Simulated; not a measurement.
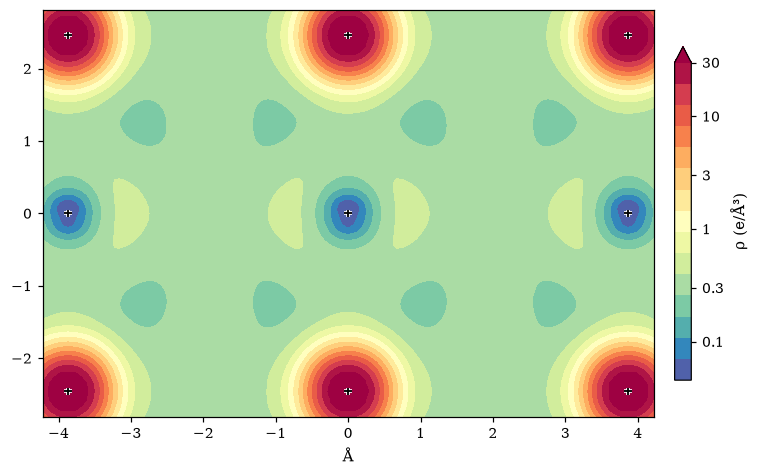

The valence charge density (pseudo) on a plane through atoms (crosses mark nuclei in the plane).

Level of theory: DFT PBEsol, scalar-relativistic, plane waves, PAW.

Candidates:
A. NbP2, a = 8.82 Å, b = 3.24 Å, c = 7.49 Å, α = 90.00°, β = 118.94°, γ = 90.00°. Space group C2/m; a structure from a database of computed crystals, not necessarily the ambient phase.
B. SiNi2, a = 3.87 Å, b = 3.87 Å, c = 4.92 Å, α = 90.00°, β = 90.00°, γ = 120.00°. Space group P6₃/mmc; computed without spin polarisation.

**Which candidate gave the map?**

Candidate B: SiNi2 on the (100) plane of the conventional cell, which holds Si and Ni. Si–Ni (2.46 Å): ρ at the midpoint is about 0.35 e/Å³.

Cost: of two timed runs behind this (PBEsol cell relaxation), the shorter took 70 s of wall time and the longer 90 s, on one thread of AMD EPYC 9R45 (Zen 5) or Arm Neoverse V2. Shared hosts; development build.
